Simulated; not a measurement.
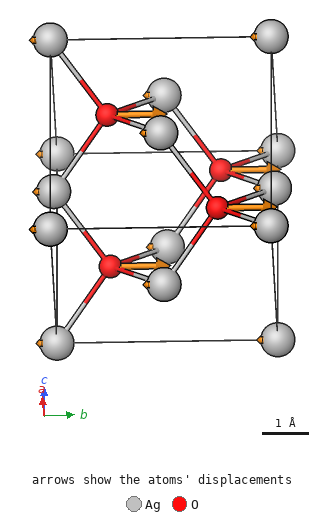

The lowest optical mode of a crystal of AgO, space group F-43m (No. 216), at the zone centre. The orange arrows are the displacements of the atoms (eigenvector over the root of the mass), of arbitrary overall length and sign. A ball-and-stick model of the conventional cell (4 times the calculation's cell), seen from a free direction. Lengths and directions refer to the drawn axes.

The calculation used DFT LDA, scalar-relativistic, plane waves, PAW.

Input
```yaml
crystal:
  lattice:
    - [0.0, 2.4440476099, 2.4440476099]
    - [2.4440476099, 0.0, 2.4440476099]
    - [2.4440476099, 2.4440476099, 0.0]
  atoms:
    - { symbol: Ag, position: [0.0, 0.0, 0.0] }
    - { symbol: O, position: [0.75, 0.75, 0.75] }
basis:
  ecutwfc: 420
kpoints:
  mp_grid: { grid: [16, 16, 16] }
hamiltonian:
  xc: lda
scf:
  occupations: { method: fermi_dirac, width: 0.15 }
output:
  eigenvalues: true
phonons:
  method: dfpt
  eigenvectors: true
```

Command:
```bash
dft run input.yaml --threads 1 --pin off --max-ram 3072MiB --backend cpu --events-out ev --progress --plain --runs-dir out
```

The frequencies depend somewhat on the k-mesh and the smearing.

Question: Is the structure stable against all modes at this point?

Answer: Yes: this softest mode has a real frequency, and so have all others here. That speaks for this wave vector alone: the rest of the zone isn't judged here. This is the T₂ mode (triply degenerate; one member of the set is drawn) at 255 cm⁻¹, the only optical level, infrared- and Raman-active by symmetry. The O sublattice moves against the Ag sublattice, along b; the kinetic energy is shared as O 87 %, Ag 13 %. In this calculation the crystal has no gap, so free carriers would screen its infrared response.

Timing: a run of the LDA phonon calculation behind this took 56 s on one thread of Arm Neoverse V1, with a peak memory of 0.68 GiB. The host was shared with other jobs. The program was a development build.
